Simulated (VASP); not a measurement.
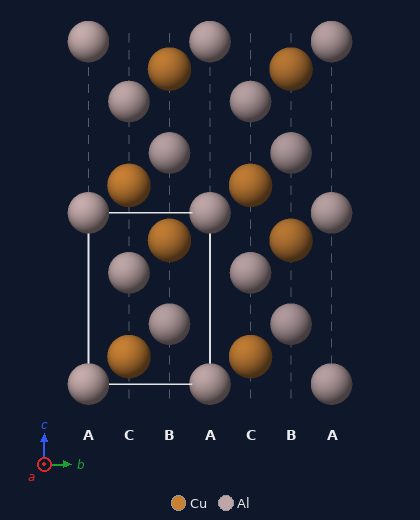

Projection along an edge of the hexagonal mesh, stacking direction c upwards. The dashed lines mark the three columns A (0, 0), B (1/3, 2/3) and C (2/3, 1/3). The sequence starts with the first layer at or above the cell's origin.

Al₃Cu₂. Coordinates: a cell listed in the Materials Project, as set up for an electronic-structure calculation.

**Read off the stacking sequence over one period.**

Al(A) – Cu(C) – Al(B) – Al(C) – Cu(B) (five layers in 4.99 Å).

Heights of the layers:

| layer | atoms (column) | height (Å) | to next (Å) |
| --- | --- | --- | --- |
| 1 | Al(A) | 0.00 | 0.80 |
| 2 | Cu(C) | 0.80 | 0.95 |
| 3 | Al(B) | 1.75 | 1.50 |
| 4 | Al(C) | 3.25 | 0.95 |
| 5 | Cu(B) | 4.19 | 0.80 |

The PBE single point behind this (5 atoms in its input) needed 43 s of wall time on one MPI rank of Intel Xeon 6975P-C (Granite Rapids). The command was `mpirun -np 1 vasp_std > vasp.out`. The host was shared with other jobs, which can slow a run.
